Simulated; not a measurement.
**Geometry relaxation, with input and output: Ga$_{8}$CuP$_{8}$ (charge +1) (part 1 of 3)**

System: Ga$_{8}$CuP$_{8}$ (defect cell, 17 atoms in the cell, total charge +1).
Method: DFT PBE, scalar-relativistic, plane waves, PAW, no spin polarisation.

The structure derives from a Materials Project entry. It belongs to a series of runs on one base structure; here: Cu interstitial, charge +1, atoms relaxed. Figures and captions count atoms from 1; the log counts them from 0 in places.

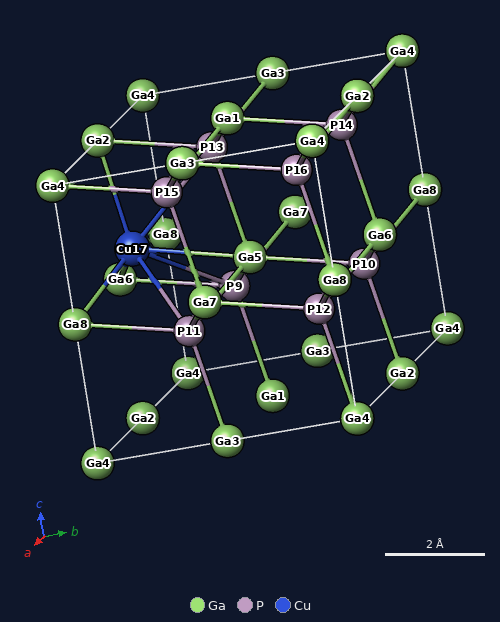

Fig. 1: The structure as given in the input (ball-and-stick view of the cell of the calculation, seen slightly off an axis; atoms are numbered from 1 in the order of the input). Near neighbours in the crystal (not all of them lie inside the picture): Ga has 4 P at 2.38 Å; Ga has 1 Cu at 2.33 to 2.46 Å and 4 P at 2.38 Å; P has 1 Cu at 2.69 to 2.82 Å and 4 Ga at 2.38 Å; P has 4 Ga at 2.38 Å; Cu has 4 Ga at 2.33 to 2.46 Å and 6 P at 2.69 to 2.82 Å.

Key numbers

| quantity | value |
| --- | --- |
| outcome | converged |
| electrons treated | 162 |
| free energy | −42947.1038 eV |
| Fermi energy | 7.722 eV |
| gap on the k-point mesh | 0.34 eV |
| final volume | 333.68 Å³ |
| largest force (length of the vector) at the end | 0.018 eV/Å |
| hardware | 4 threads of Arm Neoverse V1, 24 GiB of memory available, shared host |
| wall time | 2.3 min (CPU time 8.9 min) |
| peak memory | 1.2 GiB |

Input file
```yaml
crystal:
  lattice:
    - [0.0, 5.5051169748, -5.5051169748]
    - [5.5051169748, 5.5051169748, 0.0]
    - [5.5051169748, 0.0, -5.5051169748]
  atoms:
    - { symbol: Ga, position: [0.5, 0.5, 0.0] }
    - { symbol: Ga, position: [0.5, 0.0, 0.0] }
    - { symbol: Ga, position: [1.0, 0.5, 0.0] }
    - { symbol: Ga, position: [1.0, 0.0, 0.0] }
    - { symbol: Ga, position: [0.5, 0.5, 0.5] }
    - { symbol: Ga, position: [0.5, 0.0, 0.5] }
    - { symbol: Ga, position: [1.0, 0.5, 0.5] }
    - { symbol: Ga, position: [1.0, 0.0, 0.5] }
    - { symbol: P, position: [0.375, 0.375, 0.375] }
    - { symbol: P, position: [0.375, 0.875, 0.375] }
    - { symbol: P, position: [0.875, 0.375, 0.375] }
    - { symbol: P, position: [0.875, 0.875, 0.375] }
    - { symbol: P, position: [0.375, 0.375, 0.875] }
    - { symbol: P, position: [0.375, 0.875, 0.875] }
    - { symbol: P, position: [0.875, 0.375, 0.875] }
    - { symbol: P, position: [0.875, 0.875, 0.875] }
    - { symbol: Cu, position: [0.625224756, 0.1131686609, 0.6332030769] }
total_charge: 1
basis:
  ecutwfc: 420
  xc_grid: 2
kpoints:
  mp_grid: { grid: [2, 2, 2], shift: [0.0, 0.0, 0.0] }
hamiltonian:
  xc: pbe
scf:
  occupations: { method: gaussian, width: 0.02 }
output:
  forces: true
  stress: false
  eigenvalues: true
  write_density: true
  write_potential: true
  elf: true
  volumetric_format: npy
relax:
  adjacent_minimum: "off"
  f_tol: 0.02
  max_steps: 60
```

Launch command:
```bash
dft run input.yaml --threads 4 --pin off --max-ram 8192MiB --backend cpu --events-out ev --progress --plain --runs-dir out
```

Output
```
Engine: dft, aarch64-unknown-linux-gnu
Pseudopotentials: kind: paw
Pseudopotential: Ga, paw, valence charge 13, recommended cutoff 420 eV (normal), Ga.paw
Pseudopotential: P, paw, valence charge 5, recommended cutoff 420 eV (normal), P.paw
Pseudopotential: Cu, paw, valence charge 19, recommended cutoff 420 eV (normal), Cu.paw
Functional definition: PBE
  parameter kappa = 0.804
  parameter beta = 0.06672455060314922
  exchange = pbe_x(kappa = kappa, mu = beta*pi^2/3)
  correlation = pbe_c(beta = beta)
Crystal: 17 atoms, lattice volume = 333.680 Å³
Basis set: ecut = 420 eV, 6423 PW (Γ), exchange–correlation on 108×108×108 points (8 copies of the dense FFT grid, shifted against one another)
Bands: 98, of which v1, the nominal top of the filled ones, is band 81 counted from 1 (80 counted from 0)
Symmetry: 1 space group operations
Space group: P1 (ITA 1), of the structure as read, at distance tolerance 6.9e-5 Å
k-points: 8
Non-local potential: Ga, projectors of the file, l = 0: 2, l = 1: 2, l = 2: 3, l = 3: 1
Non-local potential: P, projectors of the file, l = 0: 2, l = 1: 2, l = 2: 2
Non-local potential: Cu, projectors of the file, l = 0: 3, l = 1: 2, l = 2: 3, l = 3: 1
PAW form: soft (Blöchl's): semilocal exchange-correlation on the pseudo side does not see the compensation charge
PAW one-centre angular grid: Ga, 590 points (default); XC on 64 Gauss nodes
PAW one-centre angular grid: P, 110 points (default); XC on 64 Gauss nodes
PAW one-centre angular grid: Cu, 590 points (default); XC on 64 Gauss nodes
Initial density: superposition of atomic densities (neutral atoms scaled as one to the charged cell's electrons: chi_scale 0, normalization atom), corrected by the library's trained network
Initial wavefunctions: pseudopotential atomic-orbital guess
Functional: x = pbe(κ = 0.804, μ = 0.2195149727645171), c = pbe(β = 0.06672455060314922)
SCF iter   1: F=—  HF=-42947.409537 eV  |F-HF|=—  |Δ(HF+E_count)|=         —  Δρ=3.79e-2  dr2=4.10e0  ethr=1.77e-3  ⟨swp⟩=7.4  Hψ=3099  notcnv=0  defer=30
preconditioner: auto → LDOS  [insulator: Δε(μ)=1.102 eV  Ē_g=14.058 eV  σ=0.020 eV  W_gap=0.51  n_scr=64 (ndim 8)  ℏωp=25.2 eV  f_vac=0.021  D(μ)=17.87/eV (n_scr^D=168)  ε∞_Penn≈4.2  β→1.0]
SCF iter   2: F=—  HF=-42951.478458 eV  |F-HF|=—  |Δ(HF+E_count)|=    4.07e0  Δρ=1.96e-1  dr2=1.05e2  ethr=1.77e-3  ⟨swp⟩=4.1  Hψ=1789  notcnv=0  defer=72  recentre
preconditioner: auto → Resta (q_TF=auto, 2.419 Å⁻¹)  ε∞=4.8  [insulator: Δε(μ)=0.071 eV  Ē_g=12.999 eV  σ=0.020 eV  W_gap=0.99  n_scr=64 (ndim 8)  ℏωp=25.2 eV  f_vac=0.030  D(μ)=0.61/eV (n_scr^D=0)  ε∞_Penn≈4.8  β→0.5]
SCF iter   3: F=—  HF=-42946.831255 eV  |F-HF|=—  |Δ(HF+E_count)|=    4.65e0  Δρ=2.68e-2  dr2=2.22e0  ethr=1.77e-3  ⟨swp⟩=3.9  Hψ=1898  notcnv=0  defer=69
SCF iter   4: F=—  HF=-42946.425395 eV  |F-HF|=—  |Δ(HF+E_count)|=   4.06e-1  Δρ=1.20e-2  dr2=5.70e-1  ethr=1.37e-3  ⟨swp⟩=2.0  Hψ=1120  notcnv=0  defer=75
SCF iter   5: F=—  HF=-42946.311036 eV  |F-HF|=—  |Δ(HF+E_count)|=   1.14e-1  Δρ=1.65e-3  dr2=6.86e-3  ethr=3.52e-4  ⟨swp⟩=2.9  Hψ=1016  notcnv=0  defer=75
SCF iter   6: F=—  HF=-42946.312482 eV  |F-HF|=—  |Δ(HF+E_count)|=   1.45e-3  Δρ=1.04e-3  dr2=4.77e-3  ethr=4.23e-6  ⟨swp⟩=2.5  Hψ=1562  notcnv=0  defer=75
SCF iter   7: F=—  HF=-42946.312979 eV  |F-HF|=—  |Δ(HF+E_count)|=   4.97e-4  Δρ=3.16e-4  dr2=4.98e-4  ethr=2.94e-6  ⟨swp⟩=2.0  Hψ=885  notcnv=0  defer=75
SCF iter   8: F=—  HF=-42946.313046 eV  |F-HF|=—  |Δ(HF+E_count)|=   6.72e-5  Δρ=1.78e-4  dr2=1.05e-4  ethr=3.07e-7  ⟨swp⟩=2.0  Hψ=942  notcnv=0  defer=75
SCF iter   9: F=—  HF=-42946.313092 eV  |F-HF|=—  |Δ(HF+E_count)|=   4.56e-5  Δρ=6.66e-5  dr2=2.89e-5  ethr=6.47e-8  ⟨swp⟩=2.0  Hψ=1286  notcnv=0  defer=75
SCF iter  10: F=-42946.313086 eV  HF=-42946.313092 eV  |F-HF|=5.98e-6  |Δ(HF+E_count)|=   2.19e-8  Δρ=3.62e-5  dr2=7.93e-6  ethr=6.17e-9  ⟨swp⟩=19.9  Hψ=8508  notcnv=0
SCF 1 converged in 10 iterations: F = -42946.313086 eV  dr2 = 7.93e-6
  greatest PAW one-centre occupation: 1.000 electrons in one spin orbital (limit 2), on the Cu atom at site 16 (counted from 0), in its partial waves of l = 0
relax step   1: F+E_penalty+E_count = -42946.31308559 eV  Δ(F+E_penalty+E_count) = +0.000e0 eV  max|allowed force component| = 1.001e0 eV/Å  Δτ_max = 0.0000 Å  (10 SCF iters, dr2 threshold 1.00e-5 eV, accepted)
Initial density: handed on by an earlier stage of this run
Initial wavefunctions: those handed on with the density
iter 1 solved again at ethr=2.82e-5 eV; its pass at ethr=3.10e-3 eV (dr2=4.57e-2 eV) is discarded
SCF iter   1: F=—  HF=-42946.542264 eV  |F-HF|=—  |Δ(HF+E_count)|=         —  Δρ=6.12e-3  dr2=4.55e-2  ethr=2.82e-5  ⟨swp⟩=2.1  Hψ=2608  notcnv=0  defer=75
preconditioner: auto → Resta (q_TF=auto, 2.419 Å⁻¹)  ε∞=4.6  [insulator: Δε(μ)=0.246 eV  Ē_g=13.362 eV  σ=0.020 eV  W_gap=1.00  n_scr=64 (ndim 8)  ℏωp=25.2 eV  f_vac=0.026  D(μ)=0.00/eV (n_scr^D=0)  ε∞_Penn≈4.6]
SCF iter   2: F=—  HF=-42946.533534 eV  |F-HF|=—  |Δ(HF+E_count)|=   8.73e-3  Δρ=2.92e-3  dr2=8.97e-3  ethr=2.81e-5  ⟨swp⟩=2.8  Hψ=1269  notcnv=0  defer=75
SCF iter   3: F=—  HF=-42946.533664 eV  |F-HF|=—  |Δ(HF+E_count)|=   1.30e-4  Δρ=1.03e-3  dr2=2.31e-3  ethr=5.54e-6  ⟨swp⟩=2.0  Hψ=1386  notcnv=0  defer=75
SCF iter   4: F=—  HF=-42946.533479 eV  |F-HF|=—  |Δ(HF+E_count)|=   1.85e-4  Δρ=6.31e-4  dr2=9.86e-4  ethr=1.43e-6  ⟨swp⟩=2.0  Hψ=1410  notcnv=0  defer=75
SCF iter   5: F=—  HF=-42946.533393 eV  |F-HF|=—  |Δ(HF+E_count)|=   8.66e-5  Δρ=2.60e-4  dr2=1.81e-4  ethr=6.09e-7  ⟨swp⟩=2.0  Hψ=884  notcnv=0  defer=75
SCF iter   6: F=-42946.533355 eV  HF=-42946.533375 eV  |F-HF|=2.03e-5  |Δ(HF+E_count)|=   1.77e-5  Δρ=9.33e-5  dr2=2.49e-5  ethr=3.86e-8  ⟨swp⟩=18.0  Hψ=7936  notcnv=0
SCF 2 converged in 6 iterations: F = -42946.533355 eV  dr2 = 2.49e-5
relax step   2: F+E_penalty+E_count = -42946.53335456 eV  Δ(F+E_penalty+E_count) = -2.203e-1 eV  max|allowed force component| = 3.229e-1 eV/Å  Δτ_max = 0.0646 Å  (6 SCF iters, dr2 threshold 6.26e-5 eV, accepted)
[... from here on the SCF iterations and repeated set-up lines of each step are left out, up to the last step ...]
SCF 3 converged in 6 iterations: F = -42946.551609 eV  dr2 = 4.12e-6
relax step   3: F+E_penalty+E_count = -42946.55160924 eV  Δ(F+E_penalty+E_count) = -1.825e-2 eV  max|allowed force component| = 6.160e-2 eV/Å  Δτ_max = 0.0367 Å  (6 SCF iters, dr2 threshold 6.52e-6 eV, accepted)
SCF 4 converged in 8 iterations: F = -42946.564102 eV  dr2 = 1.66e-8
relax step   4: F+E_penalty+E_count = -42946.56410172 eV  Δ(F+E_penalty+E_count) = -1.249e-2 eV  max|allowed force component| = 1.613e-1 eV/Å  Δτ_max = 0.0495 Å  (8 SCF iters, accepted)
SCF 5 converged in 8 iterations: F = -42946.634927 eV  dr2 = 6.42e-7
relax step   5: F+E_penalty+E_count = -42946.63492663 eV  Δ(F+E_penalty+E_count) = -7.082e-2 eV  max|allowed force component| = 2.382e-1 eV/Å  Δτ_max = 0.2000 Å  (8 SCF iters, dr2 threshold 1.63e-6 eV, accepted)
SCF 6 converged in 6 iterations: F = -42946.723002 eV  dr2 = 7.30e-6
relax step   6: F+E_penalty+E_count = -42946.72300199 eV  Δ(F+E_penalty+E_count) = -8.808e-2 eV  max|allowed force component| = 3.288e-1 eV/Å  Δτ_max = 0.2000 Å  (6 SCF iters, dr2 threshold 5.68e-5 eV, accepted)
SCF 7 converged in 6 iterations: F = -42946.808811 eV  dr2 = 4.68e-6
relax step   7: F+E_penalty+E_count = -42946.80881112 eV  Δ(F+E_penalty+E_count) = -8.581e-2 eV  max|allowed force component| = 2.533e-1 eV/Å  Δτ_max = 0.1948 Å  (6 SCF iters, dr2 threshold 1.00e-4 eV, accepted)
SCF 8 converged in 6 iterations: F = -42946.896448 eV  dr2 = 5.75e-6
relax step   8: F+E_penalty+E_count = -42946.89644799 eV  Δ(F+E_penalty+E_count) = -8.764e-2 eV  max|allowed force component| = 1.971e-1 eV/Å  Δτ_max = 0.2000 Å  (6 SCF iters, dr2 threshold 3.81e-5 eV, accepted)
SCF 9 converged in 6 iterations: F = -42946.965598 eV  dr2 = 2.07e-5
relax step   9: F+E_penalty+E_count = -42946.96559807 eV  Δ(F+E_penalty+E_count) = -6.915e-2 eV  max|allowed force component| = 1.342e-1 eV/Å  Δτ_max = 0.1928 Å  (6 SCF iters, dr2 threshold 2.31e-5 eV, accepted)
SCF 10 converged in 6 iterations: F = -42947.013376 eV  dr2 = 5.09e-6
relax step  10: F+E_penalty+E_count = -42947.01337560 eV  Δ(F+E_penalty+E_count) = -4.778e-2 eV  max|allowed force component| = 9.445e-2 eV/Å  Δτ_max = 0.2000 Å  (6 SCF iters, dr2 threshold 8.34e-6 eV, accepted)
SCF 11 converged in 7 iterations: F = -42947.041221 eV  dr2 = 1.38e-6
relax step  11: F+E_penalty+E_count = -42947.04122142 eV  Δ(F+E_penalty+E_count) = -2.785e-2 eV  max|allowed force component| = 4.735e-2 eV/Å  Δτ_max = 0.2000 Å  (7 SCF iters, dr2 threshold 4.13e-6 eV, accepted)
SCF 12 converged in 8 iterations: F = -42947.061581 eV  dr2 = 1.87e-7
relax step  12: F+E_penalty+E_count = -42947.06158071 eV  Δ(F+E_penalty+E_count) = -2.036e-2 eV  max|allowed force component| = 4.839e-2 eV/Å  Δτ_max = 0.2000 Å  (8 SCF iters, dr2 threshold 5.64e-7 eV, accepted)
SCF 13 converged in 8 iterations: F = -42947.075257 eV  dr2 = 2.52e-7
relax step  13: F+E_penalty+E_count = -42947.07525686 eV  Δ(F+E_penalty+E_count) = -1.368e-2 eV  max|allowed force component| = 1.162e-1 eV/Å  Δτ_max = 0.1966 Å  (8 SCF iters, dr2 threshold 5.89e-7 eV, accepted)
SCF 14 converged in 6 iterations: F = -42947.082030 eV  dr2 = 1.34e-6
relax step  14: F+E_penalty+E_count = -42947.08203034 eV  Δ(F+E_penalty+E_count) = -6.773e-3 eV  max|allowed force component| = 4.043e-2 eV/Å  Δτ_max = 0.0616 Å  (6 SCF iters, dr2 threshold 1.35e-5 eV, accepted)
SCF 15 converged in 8 iterations: F = -42947.083270 eV  dr2 = 1.03e-8
relax step  15: F+E_penalty+E_count = -42947.08326989 eV  Δ(F+E_penalty+E_count) = -1.240e-3 eV  max|allowed force component| = 3.381e-2 eV/Å  Δτ_max = 0.0461 Å  (8 SCF iters, accepted)
SCF 16 converged in 7 iterations: F = -42947.085444 eV  dr2 = 5.32e-8
relax step  16: F+E_penalty+E_count = -42947.08544437 eV  Δ(F+E_penalty+E_count) = -2.174e-3 eV  max|allowed force component| = 4.683e-2 eV/Å  Δτ_max = 0.0222 Å  (7 SCF iters, accepted)
SCF 17 converged in 6 iterations: F = -42947.090240 eV  dr2 = 6.88e-7
relax step  17: F+E_penalty+E_count = -42947.09024047 eV  Δ(F+E_penalty+E_count) = -4.796e-3 eV  max|allowed force component| = 6.724e-2 eV/Å  Δτ_max = 0.0336 Å  (6 SCF iters, dr2 threshold 1.53e-6 eV, accepted)
SCF 18 converged in 6 iterations: F = -42947.096913 eV  dr2 = 1.52e-6
relax step  18: F+E_penalty+E_count = -42947.09691310 eV  Δ(F+E_penalty+E_count) = -6.673e-3 eV  max|allowed force component| = 5.258e-2 eV/Å  Δτ_max = 0.0477 Å  (6 SCF iters, dr2 threshold 4.52e-6 eV, accepted)
SCF 19 converged in 8 iterations: F = -42947.087370 eV  dr2 = 4.52e-7
relax step  19: F+E_penalty+E_count = -42947.08737012 eV  Δ(F+E_penalty+E_count) = +9.543e-3 eV  max|allowed force component| = 2.283e-1 eV/Å  Δτ_max = 0.1950 Å  (8 SCF iters, dr2 threshold 1.69e-6 eV, rejected (line search))
SCF 20 converged in 8 iterations: F = -42947.102801 eV  dr2 = 8.53e-8
relax step  20: F+E_penalty+E_count = -42947.10280107 eV  Δ(F+E_penalty+E_count) = -5.888e-3 eV  max|allowed force component| = 3.103e-2 eV/Å  Δτ_max = 0.0908 Å  (8 SCF iters, accepted)
SCF 21 converged in 8 iterations: F = -42947.102168 eV  dr2 = 3.99e-8
relax step  21: F+E_penalty+E_count = -42947.10216773 eV  Δ(F+E_penalty+E_count) = +6.333e-4 eV  max|allowed force component| = 7.167e-2 eV/Å  Δτ_max = 0.0844 Å  (8 SCF iters, rejected (line search))
SCF iter   1: F=—  HF=-42947.104579 eV  |F-HF|=—  |Δ(HF+E_count)|=         —  Δρ=2.02e-3  dr2=4.60e-3  ethr=2.71e-5  ⟨swp⟩=4.1  Hψ=1971  notcnv=0  defer=71
preconditioner: auto → Resta (q_TF=auto, 2.419 Å⁻¹)  ε∞=4.6  [insulator: Δε(μ)=0.335 eV  Ē_g=13.381 eV  σ=0.020 eV  W_gap=1.00  n_scr=64 (ndim 8)  ℏωp=25.2 eV  f_vac=0.026  D(μ)=0.00/eV (n_scr^D=0)  ε∞_Penn≈4.6]
SCF iter   2: F=—  HF=-42947.103898 eV  |F-HF|=—  |Δ(HF+E_count)|=   6.80e-4  Δρ=1.03e-3  dr2=1.25e-3  ethr=2.84e-6  ⟨swp⟩=2.0  Hψ=1266  notcnv=0  defer=71
SCF iter   3: F=—  HF=-42947.104022 eV  |F-HF|=—  |Δ(HF+E_count)|=   1.24e-4  Δρ=6.07e-4  dr2=8.26e-4  ethr=7.74e-7  ⟨swp⟩=2.4  Hψ=1379  notcnv=0  defer=71
SCF iter   4: F=—  HF=-42947.103885 eV  |F-HF|=—  |Δ(HF+E_count)|=   1.37e-4  Δρ=1.72e-4  dr2=7.31e-5  ethr=5.10e-7  ⟨swp⟩=2.0  Hψ=1361  notcnv=0  defer=71
SCF iter   5: F=—  HF=-42947.103816 eV  |F-HF|=—  |Δ(HF+E_count)|=   6.95e-5  Δρ=3.62e-5  dr2=3.30e-6  ethr=4.51e-8  ⟨swp⟩=2.1  Hψ=933  notcnv=0  defer=71
SCF iter   6: F=—  HF=-42947.103816 eV  |F-HF|=—  |Δ(HF+E_count)|=   4.41e-7  Δρ=1.11e-5  dr2=3.87e-7  ethr=2.04e-9  ⟨swp⟩=2.0  Hψ=1329  notcnv=0  defer=71
SCF iter   7: F=-42947.103816 eV  HF=-42947.103816 eV  |F-HF|=5.73e-8  |Δ(HF+E_count)|=   2.34e-7  Δρ=3.98e-6  dr2=6.38e-8  ethr=6.17e-11  ⟨swp⟩=18.5  Hψ=6596  notcnv=0
SCF 22 converged in 7 iterations: F = -42947.103816 eV  dr2 = 6.38e-8
relax step  22: F+E_penalty+E_count = -42947.10381581 eV  Δ(F+E_penalty+E_count) = -1.015e-3 eV  max|allowed force component| = 1.703e-2 eV/Å  Δτ_max = 0.0422 Å  (7 SCF iters, accepted)
```

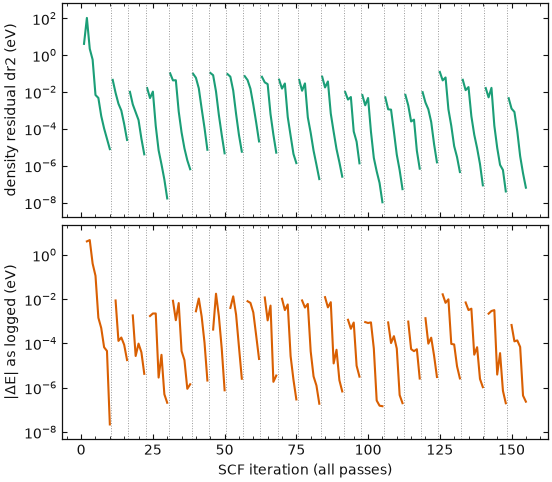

Fig. 2: Convergence of the self-consistent field: density residual dr2 and size of the energy change against the SCF iteration. The dotted lines part the SCF passes of the relaxation: geometry steps, rejected trials and re-solves on a re-selected basis. The 22 passes take 6 to 10 iterations each, 155 in all.
